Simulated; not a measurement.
## A series of single points on Mo$_{3}$Si

System: Mo$_{3}$Si (R3c, 8 atoms in the cell).
Method: DFT PBE, scalar-relativistic, plane waves, PAW, no spin polarisation.

The 7 runs differ only in the geometry, by a shift of atoms along one path in a fixed cell. The shift s is measured from run 4: Si2 moves along the Cartesian direction (0.58, 0.58, 0.58), and Si1 with it in fixed proportion. The structure derives from an entry of the Crystallography Open Database.

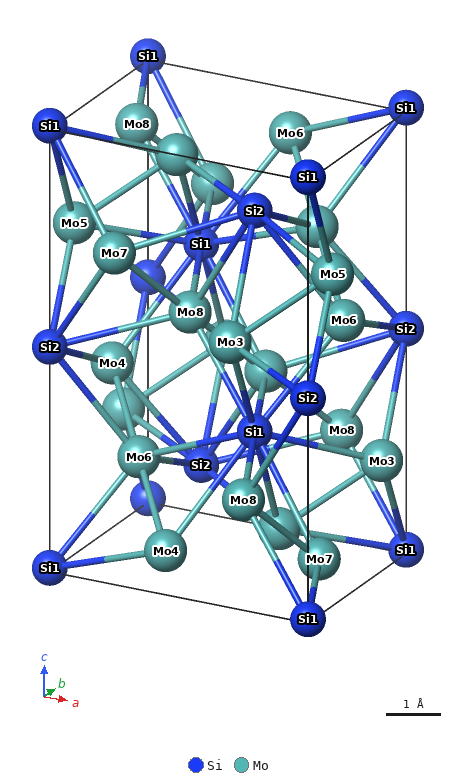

Figure 1. The structure of run 4 (ball-and-stick view of the cell 3 times as large as that of the calculation, set on its symmetry axes, seen slightly off an axis; atoms are numbered from 1 in the order of the input).

**Input of run 4**
```yaml
crystal:
  lattice:
    - [4.9064535172, 0.0, 0.0]
    - [0.0, 4.9064535172, 0.0]
    - [0.0, 0.0, 4.9064535172]
  atoms:
    - { symbol: Si, position: [0.0088253705, 0.0088253705, 0.0088253705] }
    - { symbol: Si, position: [0.5088253705, 0.5088253705, 0.5088253705] }
    - { symbol: Mo, position: [0.25, 0.0, 0.5] }
    - { symbol: Mo, position: [0.5, 0.75, 0.0] }
    - { symbol: Mo, position: [0.75, 0.0, 0.5] }
    - { symbol: Mo, position: [0.5, 0.25, 0.0] }
    - { symbol: Mo, position: [0.0, 0.5, 0.75] }
    - { symbol: Mo, position: [0.0, 0.5, 0.25] }
basis:
  ecutwfc: 420
kpoints:
  mp_grid: { grid: [8, 8, 8] }
hamiltonian:
  xc: pbe
scf:
  occupations: { method: gaussian, width: 0.15 }
output:
  forces: true
  stress: true
  eigenvalues: true
```

Command:
```bash
dft run input.yaml --threads 2 --pin off --max-ram 5120MiB --backend cpu --events-out ev --progress --plain --runs-dir out
```

Run 5 differs from it as follows:
```diff
-    - { symbol: Si, position: [0.0088253705, 0.0088253705, 0.0088253705] }
-    - { symbol: Si, position: [0.5088253705, 0.5088253705, 0.5088253705] }
+    - { symbol: Si, position: [0.0147089509, 0.0147089509, 0.0147089509] }
+    - { symbol: Si, position: [0.5147089509, 0.5147089509, 0.5147089509] }
```

**Results, with one run withheld**

```csv
run,shift s of Si2 (Å),"free energy per atom, from the lowest run given (meV)",pressure (GPa),force along the path (eV/Å)
1,−0.2750,42.94,1.69,3.548
2,−0.0500,0.00,0.05,−0.429
3,−0.0250,2.01,0.13,−0.859
4,0.0000,5.37,0.26,−1.292
5,0.0500,?,?,?
6,0.0750,23.68,0.96,−2.622
7,0.1000,32.58,1.30,−3.080
```

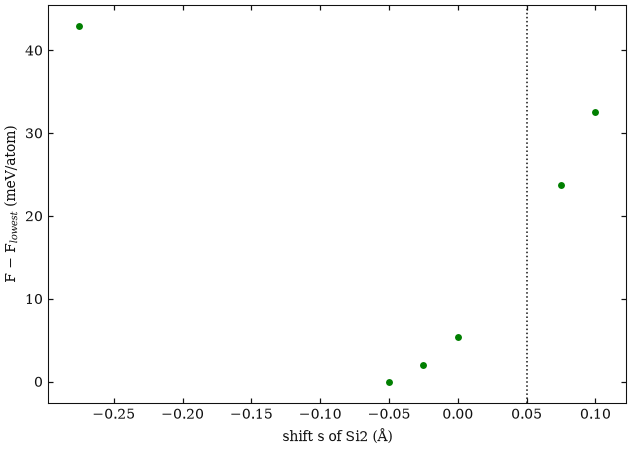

Figure 2. Free energy per atom of the runs given; the dotted line marks run 5.

Fit the runs given and predict run 5.

A cubic polynomial in the coordinate, fitted to the 6 runs given, misses them by at most 0.02 meV per atom. With x = s + 0.0292, it reads F = 1.5718 + 97.836 x + 1093.9 x² + 45.536 x³ (meV per atom). At run 5 it gives 16.20 meV per atom, and the run itself gives 16.19. The slope of the fit gives a force −dF/ds of −2.176 eV/Å along the path (summed over the atoms that move), and the printed forces give −2.172 eV/Å. The fit has its minimum at s = −0.0740 Å.

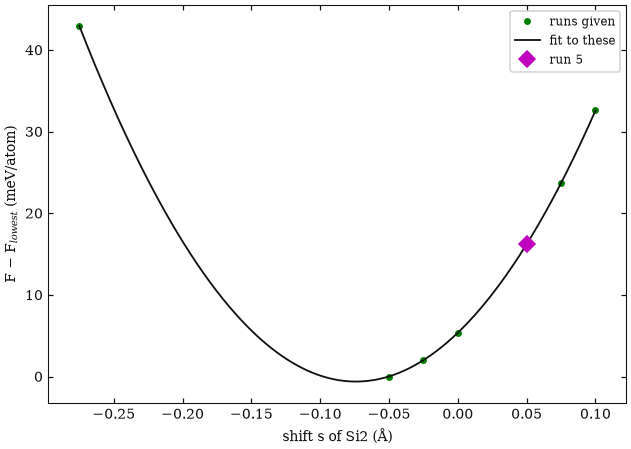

Figure 3. The fit and the withheld run.

**Output, shortened to warnings, some set-up lines, iterations and results (run 5)**
```
Basis set: ecut = 420 eV, 2325 PW (Γ), exchange–correlation on 72×72×72 points (8 copies of the dense FFT grid, shifted against one another)
Symmetry: 6 space group operations
k-points: 65 of 512 (time reversal used)
Initial density: superposition of atomic densities (neutral atoms: chi_scale 0, normalization atom), corrected by the library's trained network
[...]
SCF iter   1: F=—  HF=-31010.184902 eV  |F-HF|=—  |Δ(HF+E_count)|=         —  Δρ=4.78e-3  dr2=1.45e-2  ethr=1.77e-3  ⟨swp⟩=5.3  Hψ=12235  notcnv=0
SCF iter   2: F=—  HF=-31010.184645 eV  |F-HF|=—  |Δ(HF+E_count)|=   2.57e-4  Δρ=2.67e-3  dr2=4.61e-3  ethr=1.58e-5  ⟨swp⟩=1.9  Hψ=4695  notcnv=0
SCF iter   3: F=—  HF=-31010.184199 eV  |F-HF|=—  |Δ(HF+E_count)|=   4.45e-4  Δρ=3.29e-4  dr2=5.64e-5  ethr=5.01e-6  ⟨swp⟩=2.9  Hψ=6430  notcnv=0
SCF iter   4: F=—  HF=-31010.184170 eV  |F-HF|=—  |Δ(HF+E_count)|=   2.90e-5  Δρ=6.35e-5  dr2=3.47e-6  ethr=6.13e-8  ⟨swp⟩=2.0  Hψ=6418  notcnv=0
SCF iter   5: F=-31010.184170 eV  HF=-31010.184170 eV  |F-HF|=6.80e-10  |Δ(HF+E_count)|=   3.43e-7  Δρ=1.21e-5  dr2=9.13e-8  ethr=3.77e-9  ⟨swp⟩=2.1  Hψ=4851  notcnv=0
SCF iter   6: F=-31010.184170 eV  HF=-31010.184170 eV  |F-HF|=1.78e-10  |Δ(HF+E_count)|=   1.19e-8  Δρ=1.95e-6  dr2=2.35e-9  ethr=9.92e-11  ⟨swp⟩=6.5  Hψ=13888  notcnv=0
SCF 1 converged in 6 iterations: F = -31010.184170 eV  dr2 = 2.35e-9
SCF converged after 6 iterations
Free energy (F): -31010.184170 eV
Harris-Foulkes:  -31010.184170 eV  (|F-HF|=1.78e-10)
Internal energy: -31010.134849 eV  (E = F + TS)
E sigma→0 (E₀):  -31010.159509 eV
Entropy (-TS):   -0.049321 eV (-6.165 meV/atom)
Fermi energy:    19.504204 eV
--- Per-component energies (eV) ---
  E_band       = -364.955498
  E_kinetic    = 2743.332218
  E_local      = -5567.264805  (includes V_loc(G=0)·N_el)
  E_nonlocal   = 908.317501
  E_hartree    = 1948.734353
  E_xc         = -1217.344927
  E_vxc        = -1475.928810  (∫ρ·V_xc dr)
  E_paw        = -20234.804908  (= ΣΔE_a)
  E_vpaw       = -870.881027  (= ΣTr[D̂ρ^β])
  E_aug_tail   = 0.000287  (compensation charges beyond the density's cutoff)
  E_ewald      = -9591.104567
  E_smearing   = -0.049321  (= −TS)
  E_closure    = -0.000000  (closes the sum)
  Σ components = -31010.184170   (vs F -31010.184170, Δ=0.00e0)
--- Forces (eV/Å), atoms counted from 1 ---
  atom   1  Si    -0.62711066    -0.62711066    -0.62711066
  atom   2  Si    -0.62711066    -0.62711066    -0.62711066
  atom   3  Mo     0.09830973     0.21499189     0.31381193
  atom   4  Mo     0.21499189     0.09830973     0.31381193
  atom   5  Mo     0.09830973     0.31381193     0.21499189
  atom   6  Mo     0.31381193     0.09830973     0.21499189
  atom   7  Mo     0.31381193     0.21499189     0.09830973
  atom   8  Mo     0.21499189     0.31381193     0.09830973
  max |Σ_I F_I| component: 5.78e-6 eV/Å
--- Stress (GPa, compression-positive) ---
        0.671957       0.171113       0.171113
        0.171113       0.671957       0.171113
        0.171113       0.171113       0.671957
  P = ⅓ Tr σ = 0.6720 GPa (6.720 kbar)
```

Cost: 7 timed runs behind this (PBE single point; inputs of 8 atoms) took 34 to 40 s of wall time each (median 38 s), on 2 threads of AMD EPYC (Zen 3). The hosts were shared, so the times are rough. The program was a development build.
